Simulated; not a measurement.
# NaFeO2: single-point calculation (part 1 of 2)

The run: single-point calculation of NaFeO2 (R-3m, 4 atoms in the cell). Method and program: DFT LDA+U, scalar-relativistic, plane waves, PAW, Ueff = 3 eV on Fe d, spin-polarised.

The structure derives from an entry of the Crystallography Open Database. It belongs to a series of runs on one base structure; here: coarse mesh, to find the state of the open shells. Figures and captions count atoms from 1; the log counts them from 0 in places.

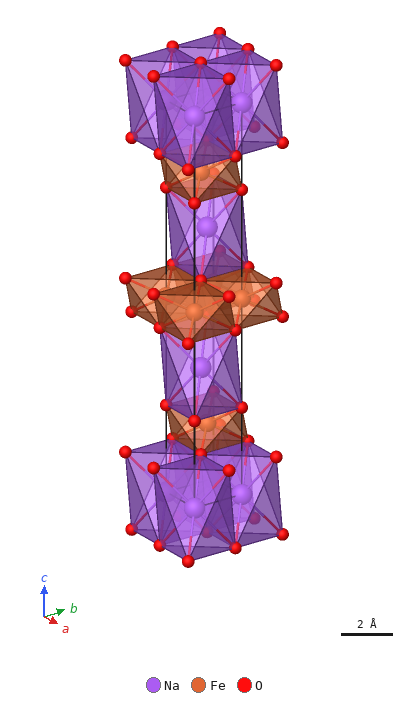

Figure 1. The input geometry (polyhedral view of the cell 3 times as large as that of the calculation, set on its symmetry axes, seen slightly off an axis; polyhedra are completed across the faces of the cell).

The input
```yaml
crystal:
  lattice:
    - [1.5093693255, 0.8714347863, 5.3113561282]
    - [-1.5093693255, 0.8714347863, 5.3113561282]
    - [0.0, -1.7428695727, 5.3113561282]
  atoms:
    - { symbol: Na, position: [0.0, 0.0, 0.0] }
    - { symbol: Fe, position: [0.5, 0.5, 0.5], spin: 5.0 }
    - { symbol: O, position: [0.222, 0.222, 0.222] }
    - { symbol: O, position: [0.778, 0.778, 0.778] }
basis:
  ecutwfc: 420
  ecutrho_ratio: 4
kpoints:
  mp_grid: { grid: [5, 5, 5] }
hamiltonian:
  xc: lda
  hubbard: { sites: [{ species: Fe, l: d, u_eff: 3.0 }] }
scf:
  occupations: { method: gaussian, width: 0.05 }
output:
  forces: true
  stress: true
  eigenvalues: true
  populations: true
  hubbard: { sites: [{ species: Fe, l: d }] }
magnetization:
  spin_polarized: true
```

Run on 4 threads of Arm Neoverse V2, 24 GiB of memory available, shared host.

Run as:
```bash
dft run input.yaml --threads 4 --pin off --max-ram 9216MiB --backend cpu --events-out ev --progress --plain --runs-dir out
```

Output
```
Warning: where an SCF of this run starts from atoms to list the orders of its open shells, Fe (site 1, from 0) starts with 4.00 μB on its 3d shell, in the place of the 5.00 μB that the deck gives it: its open shells can hold no more by Hund's first rule. To start from spheres of the given moment, type scf.initial_density.shell_occupations: []
basis.fft_grid_basis auto: the FFT boxes are laid along the combinations [[1, 0, -1], [0, 1, -1], [0, 0, 1]] of the cell's own vectors, 3.019, 3.019 and 5.590 Å long. The dense box has 24×24×40 points. Along the cell's own vectors, as sized, it would have 40×40×40, 2.78 times as many. Of the 12 symmetry operations that the crystal satisfies within crystal.symmetry.tolerance (time reversal apart; of a slab, those that keep its plane) the dense box along the cell's own vectors carries 12, and the one as laid loses 8 of those. basis.fft_grid_basis: typed keeps the cell's own vectors: state it where this run's energies or levels are differenced outside the engine with another run's, or held beside a run that keeps those vectors.
Na: projections on atomic orbitals take those of the free atom [He] 2s2 2p6 3s1, of charge +0.00 (hamiltonian.pseudopotentials.projection_atoms); the dataset's partial waves leave at most 1.8e-8 of an orbital's norm unspanned inside its sphere
Fe: projections on atomic orbitals take those of the free atom [Ne] 3s2 3p6 3d6 4s2, of charge +0.00 (hamiltonian.pseudopotentials.projection_atoms); the dataset's partial waves leave at most 1.1e-6 of an orbital's norm unspanned inside its sphere
O: projections on atomic orbitals take those of the free atom [He] 2s2 2p4, of charge +0.00 (hamiltonian.pseudopotentials.projection_atoms); the dataset's partial waves leave at most 1.9e-8 of an orbital's norm unspanned inside its sphere
Engine: dft, aarch64-unknown-linux-gnu
Pseudopotentials: kind: paw
Pseudopotential: Na, paw, valence charge 9, recommended cutoff 420 eV (normal), Na.paw
Pseudopotential: Fe, paw, valence charge 16, recommended cutoff 420 eV (normal), Fe.paw
Pseudopotential: O, paw, valence charge 6, recommended cutoff 420 eV (normal), O.paw
Functional definition: SPW92
  exchange = slater_x
  correlation = pw_c
Crystal: 4 atoms, lattice volume = 41.917 Å³
Basis set: ecut = 420 eV, 803 PW (Γ), FFT grids on a1−a3, a2−a3, a3
Bands: 26, of which v1, the nominal top of the filled ones, is band 19 counted from 1 (18 counted from 0)
Symmetry: 12 space group operations
Space group: R-3m (ITA 166), of the structure as read, at distance tolerance 3.5e-5 Å
Magnetic group: BNS 166.97 (UNI 1327), of the structure as read, at distance tolerance 3.5e-5 Å
k-points: 19 of 125
Non-local potential: Na, projectors of the file, l = 0: 3, l = 1: 2, l = 2: 1
Non-local potential: Fe, projectors of the file, l = 0: 3, l = 1: 2, l = 2: 3, l = 3: 1
Non-local potential: O, projectors of the file, l = 0: 2, l = 1: 2, l = 2: 1
PAW form: soft (Blöchl's): semilocal exchange-correlation on the pseudo side does not see the compensation charge
PAW frozen core: Na, regenerated for the run's functional, and the local potential with it (the file was generated under x = pbe(κ = 0.804, μ = 0.2195149727645171), c = pbe(β = 0.06672455060314922))
PAW frozen core: Fe, regenerated for the run's functional, and the local potential with it (the file was generated under x = pbe(κ = 0.804, μ = 0.2195149727645171), c = pbe(β = 0.06672455060314922))
PAW frozen core: O, regenerated for the run's functional, and the local potential with it (the file was generated under x = pbe(κ = 0.804, μ = 0.2195149727645171), c = pbe(β = 0.06672455060314922))
PAW one-centre angular grid: Na, 110 points (default); XC on 64 Gauss nodes
PAW one-centre angular grid: Fe, 590 points (default); XC on 64 Gauss nodes
PAW one-centre angular grid: O, 110 points (default); XC on 64 Gauss nodes
Initial density: superposition of atomic densities (chi_scale 0.1, normalization cell, long waves kept (reshape's long-wave potential 0.18 eV rms))
Starting moments: Σ|m| = 5 μB on 1 of 4 sites
Initial wavefunctions: pseudopotential atomic-orbital guess
Functional: x = slater, c = lda
SCF iter   1: F=—  HF=-6995.753753 eV  |F-HF|=—  |Δ(HF+E_count)|=         —  Δρ=5.94e-2 (↑3.42e-2 ↓5.94e-2)  dr2=2.18e0  dr2_m=3.26e-1  M=4.986 μB ∫|m|=4.986 μB  β_m=0.30  ethr=3.10e-3  ⟨swp⟩=5.7  Hψ=3883  notcnv=0
preconditioner: auto → none  [insulator: Δε(μ)=0.081 eV  Ē_g=18.150 eV  σ=0.050 eV  W_gap=0.75  n_scr=16 (ndim 8)  ℏωp=29.8 eV  f_vac=0.000  D(μ)=0.73/eV (n_scr^D=2)  ε∞_Penn≈3.7]
SCF iter   2: F=—  HF=-6995.344075 eV  |F-HF|=—  |Δ(HF+E_count)|=   4.10e-1  Δρ=2.82e-2 (↑2.82e-2 ↓2.56e-2)  dr2=4.72e-1  dr2_m=1.48e-1  M=5.000 μB ∫|m|=5.000 μB  β_m=0.30  ethr=3.10e-3  ⟨swp⟩=2.6  Hψ=2065  notcnv=0  defer=93
SCF iter   3: F=—  HF=-6995.376964 eV  |F-HF|=—  |Δ(HF+E_count)|=   3.29e-2  Δρ=2.62e-2 (↑1.59e-2 ↓2.62e-2)  dr2=1.19e-1  dr2_m=1.34e-1  M=5.000 μB ∫|m|=5.000 μB  β_m=0.30  ethr=1.28e-3  ⟨swp⟩=2.2  Hψ=1612  notcnv=0  defer=93
SCF iter   4: F=—  HF=-6995.436873 eV  |F-HF|=—  |Δ(HF+E_count)|=   5.99e-2  Δρ=1.45e-2 (↑1.45e-2 ↓1.39e-2)  dr2=2.11e-2  dr2_m=6.72e-2  M=5.000 μB ∫|m|=5.000 μB  β_m=1.00  ethr=3.22e-4  ⟨swp⟩=2.2  Hψ=1747  notcnv=0  defer=93
SCF iter   5: F=—  HF=-6995.499439 eV  |F-HF|=—  |Δ(HF+E_count)|=   6.26e-2  Δρ=4.45e-3 (↑3.02e-3 ↓4.45e-3)  dr2=4.07e-3  dr2_m=3.24e-3  M=5.000 μB ∫|m|=5.000 μB  β_m=0.30  ethr=5.70e-5  ⟨swp⟩=2.0  Hψ=1638  notcnv=0  defer=93
SCF iter   6: F=—  HF=-6995.506366 eV  |F-HF|=—  |Δ(HF+E_count)|=   6.93e-3  Δρ=2.60e-3 (↑2.60e-3 ↓1.82e-3)  dr2=4.27e-4  dr2_m=1.76e-3  M=5.000 μB ∫|m|=5.000 μB  β_m=0.30  ethr=1.10e-5  ⟨swp⟩=2.0  Hψ=1756  notcnv=0  defer=93
Mixer restart at iter 6: flushing history
spin-set hold released at iteration 6 (site moments contracting): the magnetisation degrees of freedom join the quasi-Newton model from the next iteration; the mixer history was flushed
SCF iter   7: F=—  HF=-6995.509554 eV  |F-HF|=—  |Δ(HF+E_count)|=   3.19e-3  Δρ=2.64e-3 (↑1.81e-3 ↓2.64e-3)  dr2=4.53e-4  dr2_m=1.86e-3  M=5.000 μB ∫|m|=5.000 μB  β_m=0.65  ethr=1.16e-6  ⟨swp⟩=2.3  Hψ=1556  notcnv=0  defer=93
SCF iter   8: F=—  HF=-6995.521320 eV  |F-HF|=—  |Δ(HF+E_count)|=   1.18e-2  Δρ=5.76e-3 (↑4.00e-3 ↓5.76e-3)  dr2=3.39e-2  dr2_m=4.84e-4  M=5.000 μB ∫|m|=5.000 μB  β_m=0.46  ethr=1.16e-6  ⟨swp⟩=2.8  Hψ=2086  notcnv=0  defer=93
SCF iter   9: F=—  HF=-6995.514265 eV  |F-HF|=—  |Δ(HF+E_count)|=   7.05e-3  Δρ=1.07e-3 (↑4.92e-4 ↓1.07e-3)  dr2=1.53e-4  dr2_m=2.28e-4  M=5.000 μB ∫|m|=5.000 μB  β_m=0.66  ethr=1.16e-6  ⟨swp⟩=2.6  Hψ=2084  notcnv=0  defer=93
SCF iter  10: F=—  HF=-6995.514283 eV  |F-HF|=—  |Δ(HF+E_count)|=   1.81e-5  Δρ=2.49e-4 (↑2.49e-4 ↓2.10e-4)  dr2=5.71e-5  dr2_m=1.15e-5  M=5.000 μB ∫|m|=5.000 μB  β_m=0.56  ethr=4.12e-7  ⟨swp⟩=1.9  Hψ=1232  notcnv=0  defer=93
SCF iter  11: F=—  HF=-6995.514268 eV  |F-HF|=—  |Δ(HF+E_count)|=   1.45e-5  Δρ=8.65e-5 (↑2.57e-5 ↓8.65e-5)  dr2=3.07e-6  dr2_m=7.83e-7  M=5.000 μB ∫|m|=5.000 μB  β_m=0.50  ethr=1.54e-7  ⟨swp⟩=2.0  Hψ=1234  notcnv=0  defer=93
SCF iter  12: F=—  HF=-6995.514268 eV  |F-HF|=—  |Δ(HF+E_count)|=   6.35e-7  Δρ=1.99e-5 (↑1.46e-5 ↓1.99e-5)  dr2=1.52e-8  dr2_m=1.10e-7  M=5.000 μB ∫|m|=5.000 μB  β_m=0.74  ethr=2.70e-10  ⟨swp⟩=8.7  Hψ=4492  notcnv=0
SCF iter  13: F=-6995.514268 eV  HF=-6995.514268 eV  |F-HF|=7.68e-9  |Δ(HF+E_count)|=   5.88e-8  Δρ=5.64e-6 (↑2.82e-6 ↓5.64e-6)  dr2=1.08e-8  dr2_m=5.21e-9  M=5.000 μB ∫|m|=5.000 μB  ethr=4.10e-11  ⟨swp⟩=3.9  Hψ=3060  notcnv=0
SCF 1 converged in 13 iterations: F = -6995.514268 eV  dr2 = 1.08e-8
  greatest PAW one-centre occupation: 1.005 electrons in one spin orbital (limit 2), on the Fe atom at site 1 (counted from 0), in its partial waves of l = 1
Initial density: read from a saved state, or passed on in memory by an earlier SCF of this step, an earlier step, the calling program or the single point that the run made first
Starting moments: Σ|m| = 5 μB on 1 of 4 sites; this step starts from the density that it was given
Initial wavefunctions: those read from a saved state, or passed on in memory by an earlier step or the calling program
iter 1 solved again at ethr=2.90e-11 eV; its pass at ethr=2.70e-6 eV (dr2=1.07e-8 eV) is discarded
SCF iter   1: F=—  HF=-6995.514268 eV  |F-HF|=—  |Δ(HF+E_count)|=         —  Δρ=5.64e-6 (↑2.82e-6 ↓5.64e-6)  dr2=1.07e-8  dr2_m=5.21e-9  M=5.000 μB ∫|m|=5.000 μB  ethr=2.90e-11  ⟨swp⟩=1.0  Hψ=4952  notcnv=0
preconditioner: auto → none  [insulator: Δε(μ)=0.480 eV  Ē_g=17.642 eV  σ=0.050 eV  W_gap=1.00  n_scr=16 (ndim 8)  ℏωp=29.8 eV  f_vac=0.071  D(μ)=0.00/eV (n_scr^D=0)  ε∞_Penn≈3.9]
SCF iter   2: F=—  HF=-6996.393736 eV  |F-HF|=—  |Δ(HF+E_count)|=   8.79e-1  Δρ=5.37e-2 (↑5.37e-2 ↓5.29e-2)  dr2=3.94e0  dr2_m=2.44e-2  M=1.000 μB ∫|m|=1.060 μB  ethr=2.70e-6  ⟨swp⟩=1.0  Hψ=5821  notcnv=0
SCF iter   3: F=—  HF=-6995.685445 eV  |F-HF|=—  |Δ(HF+E_count)|=   7.08e-1  Δρ=6.56e-3 (↑6.56e-3 ↓4.85e-3)  dr2=1.95e-2  dr2_m=4.30e-3  M=1.000 μB ∫|m|=1.124 μB  ethr=9.87e-6  ⟨swp⟩=1.0  Hψ=3536  notcnv=0
SCF iter   4: F=—  HF=-6995.684048 eV  |F-HF|=—  |Δ(HF+E_count)|=   1.40e-3  Δρ=1.58e-4 (↑1.58e-4 ↓1.34e-4)  dr2=1.48e-5  dr2_m=3.29e-6  M=1.000 μB ∫|m|=1.172 μB  ethr=2.70e-6  ⟨swp⟩=1.0  Hψ=2895  notcnv=0
SCF iter   5: F=—  HF=-6995.684043 eV  |F-HF|=—  |Δ(HF+E_count)|=   4.88e-6  Δρ=2.15e-5 (↑2.15e-5 ↓8.73e-6)  dr2=2.81e-7  dr2_m=2.85e-8  M=1.000 μB ∫|m|=1.173 μB  ethr=7.31e-8  ⟨swp⟩=1.0  Hψ=2298  notcnv=0
SCF iter   6: F=-6995.684043 eV  HF=-6995.684043 eV  |F-HF|=3.19e-8  |Δ(HF+E_count)|=   1.10e-7  Δρ=5.90e-6 (↑4.97e-6 ↓5.90e-6)  dr2=2.77e-8  dr2_m=5.91e-10  M=1.000 μB ∫|m|=1.173 μB  ethr=2.70e-10  ⟨swp⟩=1.0  Hψ=2621  notcnv=0
this SCF's setup event announced max_iter 8: a cap that the engine derives, which gives way to 187 iterations because this look along open shells stands lower than the state that it set out from. From here on the SCF can send more iterations than it announced.
SCF iter   7: F=-6995.684043 eV  HF=-6995.684043 eV  |F-HF|=3.20e-8  |Δ(HF+E_count)|=  4.91e-11  Δρ=5.94e-6 (↑4.98e-6 ↓5.94e-6)  dr2=2.78e-8  dr2_m=6.17e-10  M=1.000 μB ∫|m|=1.173 μB  ethr=7.49e-11  ⟨swp⟩=1.0  Hψ=2831  notcnv=0
SCF 2 converged in 7 iterations: F = -6995.684043 eV  dr2 = 2.78e-8
  greatest PAW one-centre occupation: 1.001 electrons in one spin orbital (limit 2), on the Fe atom at site 1 (counted from 0), in its partial waves of l = 1
iter 1 solved again at ethr=7.47e-11 eV; its pass at ethr=3.10e-3 eV (dr2=2.76e-8 eV) is discarded
SCF iter   1: F=—  HF=-6995.684043 eV  |F-HF|=—  |Δ(HF+E_count)|=         —  Δρ=5.93e-6 (↑4.96e-6 ↓5.93e-6)  dr2=2.76e-8  dr2_m=6.21e-10  M=1.000 μB ∫|m|=1.173 μB  β_m=0.30  ethr=7.47e-11  ⟨swp⟩=1.0  Hψ=3875  notcnv=0
preconditioner: auto → none  [insulator: Δε(μ)=1.543 eV  Ē_g=17.384 eV  σ=0.050 eV  W_gap=1.00  n_scr=16 (ndim 8)  ℏωp=29.8 eV  f_vac=0.077  D(μ)=0.00/eV (n_scr^D=0)  ε∞_Penn≈3.9]
SCF iter   2: F=-6995.684043 eV  HF=-6995.684043 eV  |F-HF|=1.79e-8  |Δ(HF+E_count)|=   5.93e-9  Δρ=4.57e-6 (↑4.57e-6 ↓2.17e-6)  dr2=2.05e-8  dr2_m=8.63e-10  M=1.000 μB ∫|m|=1.173 μB  ethr=7.47e-11  ⟨swp⟩=4.6  Hψ=3170  notcnv=0
SCF 3 converged in 2 iterations: F = -6995.684043 eV  dr2 = 2.05e-8
Symmetry: 4 space group operations
k-points: 39 of 125
iter 1 solved again at ethr=5.54e-11 eV; its pass at ethr=2.70e-6 eV (dr2=2.05e-8 eV) is discarded
```

The LDA+U single point behind this (4 atoms in its input) needed 15 s on 4 threads of Arm Neoverse V2. The machine was shared, so the time is rough. The program was a development build.
